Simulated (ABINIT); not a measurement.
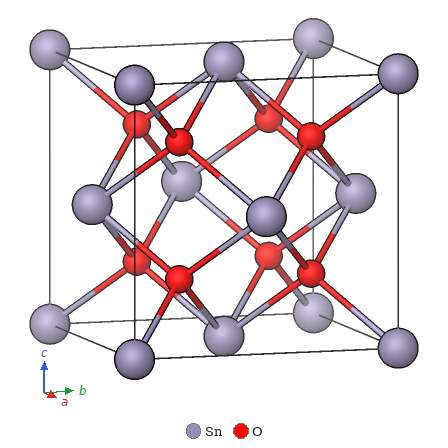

System: SnO₂, space group Fm-3m (No. 225). The picture shows the conventional cell.

Input file:
```
ndtset 7
getwfk -1
scalecart1 3*0.9795861087
scalecart2 3*0.9864848297
scalecart3 3*0.9932883884
scalecart4 3*1.0000000000
scalecart5 3*1.0066227096
scalecart6 3*1.0131594038
scalecart7 3*1.0196128224

pp_dirpath "./"
pseudos "Sn.GGA_PBE-JTH.xml, O.GGA_PBE-JTH.xml"

acell 3*1.0 Angstrom
rprim
     0.0000000000     2.5741500000     2.5741500000
     2.5741500000     0.0000000000     2.5741500000
     2.5741500000     2.5741500000     0.0000000000
ntypat 2
znucl 50 8
natom 3
typat 1 2 2
xred
     0.0000000000     0.0000000000     0.0000000000
     0.7500000000     0.7500000000     0.7500000000
     0.2500000000     0.2500000000     0.2500000000

ecut 23.0
pawecutdg 45.0
pawxcdev 0

kptopt 1
ngkpt 9 9 9
nshiftk 1
shiftk 0.0 0.0 0.0

ixc -116133

nband 17
occopt 3
tsmear 0.00183747

nstep 100
tolvrs 1.0e-9

iomode 3
prtwf 1
prtden 0
prteig 0
prtebands 0
```

Launched with:
```bash
abinit run.abi > log 2>&1
```

Calculation (ABINIT 10.8.3): plane-wave DFT, no spin polarisation; energies at scaled volumes of the given cell, shape and fractions fixed, counted from the fit's minimum, third-order Birch-Murnaghan fit. Level: PBEsol.

- k mesh: 9×9×9
- occupations: Fermi–Dirac
- smearing width: 0.05 eV
- potentials: JTH PAW PBE v2.0
- wave cutoff: 625.9 eV
- program settings: ecut fine grid 1224.51 eV

What does the calculation give for the energy and pressure against volume? The volume takes the values 10.69, 10.92, 11.14, 11.37, 11.60, 11.83, 12.05 Å³/atom.

A third-order Birch–Murnaghan fit gives V0 = 10.93 Å³/atom, B0 = 206 GPa and B′ = 4.6. The energy is 3.40 meV/atom at volume 10.69 Å³/atom and 62.42 meV/atom at 12.05 Å³/atom; the lowest computed point is at volume 10.92 Å³/atom (0.02 meV/atom). The pressure falls from 4.43 GPa at volume 10.69 Å³/atom to −16.38 GPa at 12.05 Å³/atom, and changes sign near 10.91 Å³/atom.

```csv
volume (Å³/atom),energy (meV/atom),pressure (GPa)
10.69,3.40,4.43
10.92,0.02,-0.12
11.14,2.72,-4.17
11.37,10.88,-7.80
11.60,23.91,-11.02
11.83,41.26,-13.87
12.05,62.42,-16.38
```

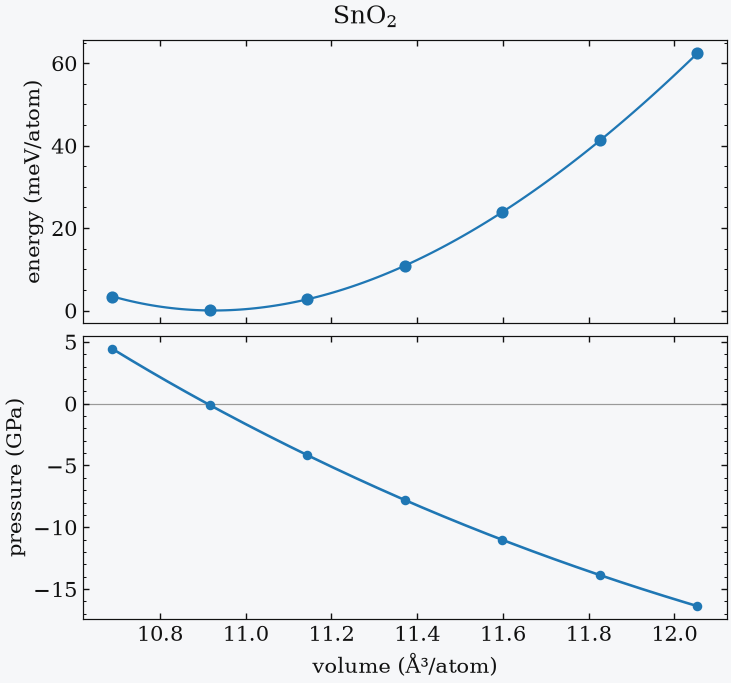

Caveats: pressures at fixed basis lie under the slope of the energies.

The PBEsol equation of state behind this (3 atoms in its input) took 2.8 min of wall time on one thread of Arm Neoverse V2. The host was shared with other jobs.
